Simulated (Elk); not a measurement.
**Density-of-states calculation, with input and output: HgPd**

- system: HgPd (P4/mmm, 4 atoms in the cell)
- method: DFT, PBE, all-electron APW+lo, core hole, Dirac cores, scalar-relativistic bands, no spin polarisation (Elk 11.2.3 (patched build))

The structure derives from an entry of the Crystallography Open Database. It belongs to a series of runs on one base structure; here: hole of 0.5 electron in 2p3/2 of atom 3 (Pd).

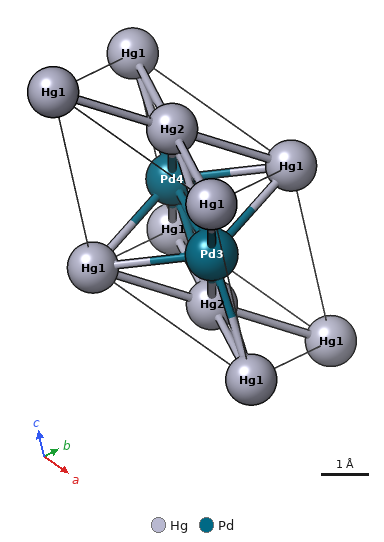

**Figure 1.** The structure as given in the input (ball-and-stick view of the reduced cell, seen slightly off an axis; atoms are numbered from 1 in the order of the input). An atom can appear more than once, as a periodic image.

Input (elk.in)
```
tasks
  0
  10

xctype
  20

rgkmax
  7.0

gmaxvr
  12.0

lmaxapw
  8

lmaxo
  6

lmaxi
  3

nrmtscf
  1.5

nempty
  10

epspot
  1e-06

epsengy
  1e-05

maxscl
  120

lradstp
  4

swidth
  0.003

sppath
  './'

avec
  0.00000000000 5.71831125312 6.99576611336
  5.71831125312 0.00000000000 6.99576611336
  5.71831125312 5.71831125312 0.00000000000

atoms
  3
  'Hg.in'
  2
  0.000000000000 0.000000000000 0.000000000000   0.000 0.000 0.000
  0.500000000000 0.500000000000 0.500000000000   0.000 0.000 0.000
  'Pd_h1.in'
  1
  0.250000000000 0.250000000000 0.250000000000   0.000 0.000 0.000
  'Pd.in'
  1
  0.750000000000 0.750000000000 0.750000000000   0.000 0.000 0.000

ngridk
  7 7 7

wplot
  150 100 1
  -0.45 0.75
```

Run as:
```bash
OMP_NUM_THREADS=1 elk
```

Standard output
```
┌─────────────────────────────────┐
│ Elk code version 11.2.3 started │
└─────────────────────────────────┘

Info(readinput): the functional depends on the density's gradient
 twice the muffin-tin radial points are taken where nrmtscf is not given

┌──────────────────┐
│ Current task : 0 │
└──────────────────┘

Info(findsymcrys): atomic basis shift (lattice) :
  0.7500000000      0.7500000000      0.7500000000
See GEOMETRY.OUT for new atomic positions

Warning(gndstate): the lowest level lies among the core levels :   -2.868106946      -3.044924414
 is it the species file's wish, or a core state in the basis a second time?

Warning(gndstate): core states of species 1 leak from the muffin-tin :   0.1855734630E-03

┌───────────────────┐
│ Current task : 10 │
└───────────────────┘

Info(writedos):
 Total density of states written to TDOS.OUT

 Partial density of states written to PDOS_Sss_Aaaaa.OUT
 for all species and atoms

 Spin-quantisation axis :    0.000000000       0.000000000       1.000000000

 Eigenvalues of a random matrix symmetrised with the site
 symmetries in the Yₗₘ basis written to ELMIREP.OUT for all
 species and atoms. Degenerate eigenvalues correspond to
 irreducible representations of each site symmetry group

 Interstitial density of states written to IDOS.OUT

 Fermi energy is at zero in plots

 DOS units are states/Hartree/unit cell

┌──────────────────┐
│ Elk code stopped │
└──────────────────┘
```

INFO.OUT (set-up, first and last loops)
```
┌─────────────────────────┐
│ Elk code version 11.2.3 │
└─────────────────────────┘

All units are atomic (Hartree, Bohr, etc.)

┌─────────────────────────────────────────────────┐
│ Ground-state run starting from atomic densities │
└─────────────────────────────────────────────────┘

Lattice vectors :
   0.000000000       5.718311253       6.995766113
   5.718311253       0.000000000       6.995766113
   5.718311253       5.718311253       0.000000000

Reciprocal lattice vectors :
 -0.5493916848      0.5493916848      0.4490705668
  0.5493916848     -0.5493916848      0.4490705668
  0.5493916848      0.5493916848     -0.4490705668

Unit cell volume      :    457.5102818
Brillouin zone volume :   0.5421740741

Muffin-tin inner radius fraction :   0.1000000000E-01

Nuclei treated as point charges

Species : 1 (Hg)
 parameters loaded from : Hg.in
 name : mercury
 nuclear charge    :   -80.00000000
 electronic charge :    80.00000000
 atomic mass :    365653.2015
 muffin-tin radius :    2.630000000
 number of radial points in muffin-tin :   1049
 inner part over the whole radius :   0.9570174486E-02
 number on inner part of muffin-tin    :    757
 approximate nuclear radius :   0.1038385165E-03
 number of mesh points to nuclear radius :    412
 atomic positions (lattice), magnetic fields (Cartesian) :
  1 :  -0.25000000 -0.25000000 -0.25000000    0.00000000  0.00000000  0.00000000
  2 :   0.25000000  0.25000000  0.25000000    0.00000000  0.00000000  0.00000000

Species : 2 (Pd_h1)
 parameters loaded from : Pd_h1.in
 name : palladium
 nuclear charge    :   -46.00000000
 electronic charge :    46.00000000
 atomic mass :    193991.7927
 muffin-tin radius :    2.440000000
 number of radial points in muffin-tin :    749
 inner part over the whole radius :   0.9759988060E-02
 number on inner part of muffin-tin    :    537
 approximate nuclear radius :   0.8586907259E-04
 number of mesh points to nuclear radius :    279
 atomic positions (lattice), magnetic fields (Cartesian) :
  1 :   0.00000000  0.00000000  0.00000000    0.00000000  0.00000000  0.00000000

Species : 3 (Pd)
 parameters loaded from : Pd.in
 name : palladium
 nuclear charge    :   -46.00000000
 electronic charge :    46.00000000
 atomic mass :    193991.7927
 muffin-tin radius :    2.440000000
 number of radial points in muffin-tin :    749
 inner part over the whole radius :   0.9759988060E-02
 number on inner part of muffin-tin    :    537
 approximate nuclear radius :   0.8586907259E-04
 number of mesh points to nuclear radius :    279
 atomic positions (lattice), magnetic fields (Cartesian) :
  1 :   0.50000000  0.50000000  0.50000000    0.00000000  0.00000000  0.00000000

Total number of atoms per unit cell :    4
Total muffin-tin volume :    274.0996111
 ratio of muffin-tin to unit cell volume :   0.5991113686

Spin treatment :
 spin-unpolarised

Number of Bravais lattice symmetries :   16
Number of crystal symmetries         :   16
Crystal has inversion symmetry
Real symmetric eigensolver will be used

k-point grid :      7     7     7
k-point offset :    0.000000000       0.000000000       0.000000000
k-point set is reduced with full crystal symmetry group
Total number of k-points :       40

Muffin-tin radius times maximum |G+k| :    7.000000000
 using average radius
Maximum |G+k| for APW functions       :    2.761341223
Maximum (1/2)|G+k|²                   :    3.812502675
Maximum |G| for potential and density :    12.00000000
Constant for pseudocharge density :    8
 order of it for each species :   15  15  15
 order of it for pair densities of each species (exact exchange by exxq0 0: 15) :   10   9   9
Radial integration step length :    4

G-vector grid sizes :     35    35    32
Number of G-vectors :    13415

Maximum angular momentum used for
 APW functions            :    8
 outer part of muffin-tin :    6
 inner part of muffin-tin :    3

Total nuclear charge    :   -252.0000000
Total core charge       :    179.5000000
Total valence charge    :    72.50000000
Total excess charge     :    0.000000000
Total electronic charge :    252.0000000

Effective Wigner radius, rₛ :   0.7567816090

Number of empty states         :     40
Total number of valence states :     77
Total number of core states    :    180

Third-order local-orbitals added for an l without core states : T
Total number of local-orbitals :     70

Exchange-correlation functional :     20     0     0
 Perdew-Burke-Ernzerhof, Phys. Rev. Lett. 77, 3865 (1996)
 gradient requirement :    1
 generalised gradient approximation (GGA)

Smearing type :    3
 Fermi-Dirac
Smearing width :   0.3000000000E-02
Effective electronic temperature (K) :    947.3250744

Mixing type :    3
 Broyden mixing, J. Phys. A: Math. Gen. 17, L317 (1984)

Kohn-Sham potential initialised from atomic data

┌──────────────────────────────┐
│ Self-consistent loop started │
└──────────────────────────────┘

┌─────────────────┐
│ Loop number : 1 │
└─────────────────┘

Energies :
 Fermi                       :     0.18948197567838
 sum of occupied eigenvalues :     -30253.854766197
 electron kinetic            :      55844.475138481
 core electron kinetic       :      55095.026052026
 Coulomb                     :     -104172.92377994
 Coulomb potential           :     -84754.214514735
 nuclear-nuclear             :     -4907.5761262198
 electron-nuclear            :     -113906.30161127
 Hartree                     :      14640.953957555
 Madelung                    :     -61795.816522570
 xc potential                :     -1344.1153899430
 exchange                    :     -1017.7054900303
 correlation                 :     -14.810515660089
 electron entropic           :    -0.14593503994764E-02
 total energy                :     -49360.966106497

Charges :
 core                        :    179.5000000
 valence                     :    72.50000000
 interstitial                :    5.984457399
 muffin-tins (core leakage)
  species : 1 (Hg)
   atom 1                    :    78.78614601     (  0.1978304415E-03)
   atom 2                    :    78.78614601     (  0.1978304415E-03)
  species : 2 (Pd_h1)
   atom 1                    :    44.49806563     ( -0.2282149428E-05)
  species : 3 (Pd)
   atom 1                    :    43.94518495     ( -0.2315601588E-05)
 total in muffin-tins        :    246.0155426
 total calculated charge     :    251.9981815
 total charge                :    252.0000000
 error                       :   0.1818504227E-02

┌─────────────────┐
│ Loop number : 2 │
└─────────────────┘

Energies :
 Fermi                       :     0.18946178956393
 sum of occupied eigenvalues :     -30253.897540549
 electron kinetic            :      55844.859934718
 core electron kinetic       :      55094.978915936
 Coulomb                     :     -104173.53834523
 Coulomb potential           :     -84753.956429386
 nuclear-nuclear             :     -4907.5761262198
 electron-nuclear            :     -113907.83747432
 Hartree                     :      14641.875255307
 Madelung                    :     -61796.560130536
 xc potential                :     -1344.8010458811
 exchange                    :     -1017.7502031168
 correlation                 :     -14.810414765359
 electron entropic           :    -0.14538008039936E-02
 total energy                :     -49361.240482195

Charges :
 core                        :    179.5000000
 valence                     :    72.50000000
 interstitial                :    5.960699755
 muffin-tins (core leakage)
  species : 1 (Hg)
   atom 1                    :    78.77668348     (  0.1976312789E-03)
   atom 2                    :    78.77668348     (  0.1976312789E-03)
  species : 2 (Pd_h1)
   atom 1                    :    44.49791686     ( -0.2282167227E-05)
  species : 3 (Pd)
   atom 1                    :    43.98801643     ( -0.2315665853E-05)
 total in muffin-tins        :    246.0393002
 total calculated charge     :    251.9981793
 total charge                :    252.0000000
 error                       :   0.1820716432E-02

RMS change in Kohn-Sham potential (target) :   0.2032260675     (  0.1000000000E-05)
Absolute change in total energy (target)   :   0.2743756973     (  0.1000000000E-04)

[... loops left out ...]

┌──────────────────┐
│ Loop number : 17 │
└──────────────────┘

Energies :
 Fermi                       :     0.31925796116482
 sum of occupied eigenvalues :     -30226.271093942
 electron kinetic            :      55863.400588647
 core electron kinetic       :      55094.959160272
 Coulomb                     :     -104189.64232784
 Coulomb potential           :     -84737.838234597
 nuclear-nuclear             :     -4907.5761262198
 electron-nuclear            :     -113957.27219153
 Hartree                     :      14675.205989916
 Madelung                    :     -61820.723210537
 xc potential                :     -1351.8334479930
 exchange                    :     -1019.0526735964
 correlation                 :     -14.809711066547
 electron entropic           :    -0.94323154790898E-03
 total energy                :     -49360.105067083

Charges :
 core                        :    179.5000000
 valence                     :    72.50000000
 interstitial                :    5.263934433
 muffin-tins (core leakage)
  species : 1 (Hg)
   atom 1                    :    78.67989955     (  0.1855734994E-03)
   atom 2                    :    78.67989955     (  0.1855734994E-03)
  species : 2 (Pd_h1)
   atom 1                    :    44.68790445     ( -0.2282541423E-05)
  species : 3 (Pd)
   atom 1                    :    44.68836202     ( -0.2316514657E-05)
 total in muffin-tins        :    246.7360656
 total calculated charge     :    251.9981049
 total charge                :    252.0000000
 error                       :   0.1895081590E-02

RMS change in Kohn-Sham potential (target) :   0.1543081974E-06 (  0.1000000000E-05)
Absolute change in total energy (target)   :   0.5704052455E-05 (  0.1000000000E-04)

Convergence targets achieved

┌──────────────────┐
│ Loop number : 18 │
└──────────────────┘

Energies :
 Fermi                       :     0.31925820118479
 sum of occupied eigenvalues :     -30226.271045622
 electron kinetic            :      55863.400637191
 core electron kinetic       :      55094.959190194
 Coulomb                     :     -104189.64233153
 Coulomb potential           :     -84737.838237577
 nuclear-nuclear             :     -4907.5761262198
 electron-nuclear            :     -113957.27219695
 Hartree                     :      14675.205991638
 Madelung                    :     -61820.723212746
 xc potential                :     -1351.8334452351
 exchange                    :     -1019.0526736543
 correlation                 :     -14.809711009244
 electron entropic           :    -0.94323136576933E-03
 total energy                :     -49360.105022239

Charges :
 core                        :    179.5000000
 valence                     :    72.50000000
 interstitial                :    5.263933335
 muffin-tins (core leakage)
  species : 1 (Hg)
   atom 1                    :    78.67989979     (  0.1855734630E-03)
   atom 2                    :    78.67989979     (  0.1855734630E-03)
  species : 2 (Pd_h1)
   atom 1                    :    44.68790450     ( -0.2282541402E-05)
  species : 3 (Pd)
   atom 1                    :    44.68836258     ( -0.2316515705E-05)
 total in muffin-tins        :    246.7360667
 total calculated charge     :    251.9981049
 total charge                :    252.0000000
 error                       :   0.1895083279E-02

┌──────────────────────────────┐
│ Self-consistent loop stopped │
└──────────────────────────────┘

Warning : the lowest level lies among the core levels :   -2.868106946      -3.044924414

Warning : core states of species 1 leak from the muffin-tin :   0.1855734630E-03

Wrote STATE.OUT
```

File LINENGY.OUT
```
Species : 1 (Hg), atom : 1
 APW functions :
  l = 0, energy derivative = 0 :   0.1500000000
  l = 1, energy derivative = 0 :   0.1500000000
  l = 2, energy derivative = 0 :   0.1500000000
  l = 3, energy derivative = 0 :   0.1500000000
  l = 4, energy derivative = 0 :   0.1500000000
  l = 5, energy derivative = 0 :   0.1500000000
  l = 6, energy derivative = 0 :   0.1500000000
  l = 7, energy derivative = 0 :   0.1500000000
  l = 8, energy derivative = 0 :   0.1500000000
 local-orbital functions :
  l.o. = 1, l = 0, energy derivative = 0 :   0.1500000000
  l.o. = 1, l = 0, energy derivative = 1 :   0.1500000000
  l.o. = 2, l = 1, energy derivative = 0 :   0.1500000000
  l.o. = 2, l = 1, energy derivative = 1 :   0.1500000000
  l.o. = 3, l = 2, energy derivative = 0 :   0.1500000000
  l.o. = 3, l = 2, energy derivative = 1 :   0.1500000000
  l.o. = 4, l = 1, energy derivative = 0 :   0.1500000000
  l.o. = 4, l = 1, energy derivative = 0 :   -2.025718742
  l.o. = 5, l = 2, energy derivative = 0 :   0.1500000000
  l.o. = 5, l = 2, energy derivative = 0 :   0.7650152979E-01

Species : 1 (Hg), atom : 2
 APW functions :
  l = 0, energy derivative = 0 :   0.1500000000
  l = 1, energy derivative = 0 :   0.1500000000
  l = 2, energy derivative = 0 :   0.1500000000
  l = 3, energy derivative = 0 :   0.1500000000
  l = 4, energy derivative = 0 :   0.1500000000
  l = 5, energy derivative = 0 :   0.1500000000
  l = 6, energy derivative = 0 :   0.1500000000
  l = 7, energy derivative = 0 :   0.1500000000
  l = 8, energy derivative = 0 :   0.1500000000
 local-orbital functions :
  l.o. = 1, l = 0, energy derivative = 0 :   0.1500000000
  l.o. = 1, l = 0, energy derivative = 1 :   0.1500000000
  l.o. = 2, l = 1, energy derivative = 0 :   0.1500000000
  l.o. = 2, l = 1, energy derivative = 1 :   0.1500000000
  l.o. = 3, l = 2, energy derivative = 0 :   0.1500000000
  l.o. = 3, l = 2, energy derivative = 1 :   0.1500000000
  l.o. = 4, l = 1, energy derivative = 0 :   0.1500000000
  l.o. = 4, l = 1, energy derivative = 0 :   -2.025718742
  l.o. = 5, l = 2, energy derivative = 0 :   0.1500000000
  l.o. = 5, l = 2, energy derivative = 0 :   0.7650152979E-01

Species : 2 (Pd_h1), atom : 1
 APW functions :
  l = 0, energy derivative = 0 :   0.1500000000
  l = 1, energy derivative = 0 :   0.1500000000
  l = 2, energy derivative = 0 :   0.1500000000
  l = 3, energy derivative = 0 :   0.1500000000
  l = 4, energy derivative = 0 :   0.1500000000
  l = 5, energy derivative = 0 :   0.1500000000
  l = 6, energy derivative = 0 :   0.1500000000
  l = 7, energy derivative = 0 :   0.1500000000
  l = 8, energy derivative = 0 :   0.1500000000
 local-orbital functions :
  l.o. = 1, l = 0, energy derivative = 0 :   0.1500000000
  l.o. = 1, l = 0, energy derivative = 1 :   0.1500000000
  l.o. = 2, l = 1, energy derivative = 0 :   0.1500000000
  l.o. = 2, l = 1, energy derivative = 1 :   0.1500000000
  l.o. = 3, l = 2, energy derivative = 0 :   0.1500000000
  l.o. = 3, l = 2, energy derivative = 1 :   0.1500000000
  l.o. = 4, l = 0, energy derivative = 0 :   0.1500000000
  l.o. = 4, l = 0, energy derivative = 0 :   -2.868171308
  l.o. = 5, l = 1, energy derivative = 0 :   0.1500000000
  l.o. = 5, l = 1, energy derivative = 0 :   -1.596225223
  l.o. = 6, l = 2, energy derivative = 0 :   0.1500000000
  l.o. = 6, l = 2, energy derivative = 0 :   0.2308873623

Species : 3 (Pd), atom : 1
 APW functions :
  l = 0, energy derivative = 0 :   0.1500000000
  l = 1, energy derivative = 0 :   0.1500000000
  l = 2, energy derivative = 0 :   0.1500000000
  l = 3, energy derivative = 0 :   0.1500000000
  l = 4, energy derivative = 0 :   0.1500000000
  l = 5, energy derivative = 0 :   0.1500000000
  l = 6, energy derivative = 0 :   0.1500000000
  l = 7, energy derivative = 0 :   0.1500000000
  l = 8, energy derivative = 0 :   0.1500000000
 local-orbital functions :
  l.o. = 1, l = 0, energy derivative = 0 :   0.1500000000
  l.o. = 1, l = 0, energy derivative = 1 :   0.1500000000
  l.o. = 2, l = 1, energy derivative = 0 :   0.1500000000
  l.o. = 2, l = 1, energy derivative = 1 :   0.1500000000
  l.o. = 3, l = 2, energy derivative = 0 :   0.1500000000
  l.o. = 3, l = 2, energy derivative = 1 :   0.1500000000
  l.o. = 4, l = 0, energy derivative = 0 :   0.1500000000
  l.o. = 4, l = 0, energy derivative = 0 :   -2.779579138
  l.o. = 5, l = 1, energy derivative = 0 :   0.1500000000
  l.o. = 5, l = 1, energy derivative = 0 :   -1.520603274
  l.o. = 6, l = 2, energy derivative = 0 :   0.1500000000
  l.o. = 6, l = 2, energy derivative = 0 :   0.2748935586
```

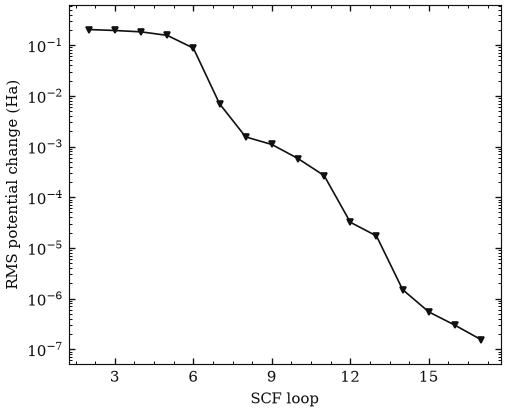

**Figure 2.** Convergence of the self-consistent field: RMS potential change against the SCF loop. The residual falls at every step.

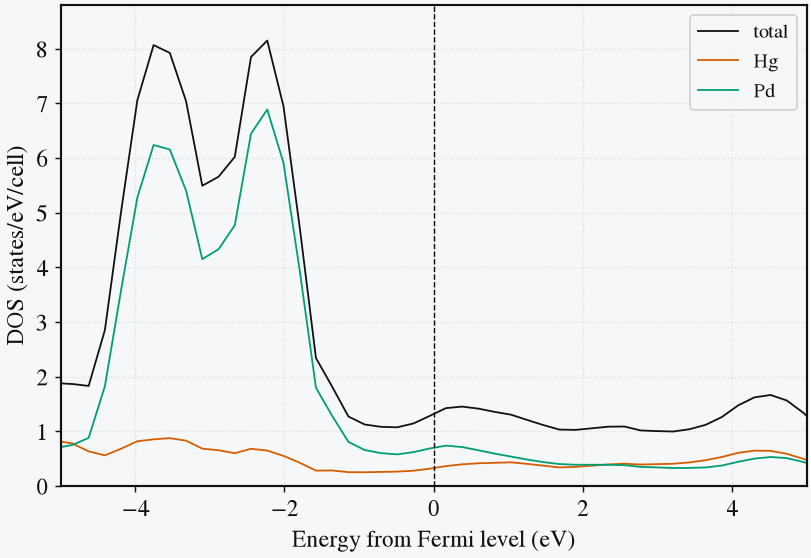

**Figure 3.** Density of states (resolved by atom and angular momentum inside the muffin-tin spheres), with energies from the Fermi level.

Results in brief

```tsv
quantity	value
outcome	converged
space group (tolerance 0.01 Å)	P4/mmm (123)
total energy	−49360.105022 hartree
Fermi energy	0.319258 hartree
hardware	1 thread of Intel Xeon @ 2.50GHz (Skylake/Cascade Lake), 32 GiB of memory available, shared host
wall time	80 s
peak memory	0.09 GiB
```

Notes

Warnings of the run: the lowest level lies among the core levels :   -2.868106946      -3.044924414 is it the species file's wish, or a core state in the basis a second time?; core states of species 1 leak from the muffin-tin. Spin–orbit coupling is left out, which matters for Hg.
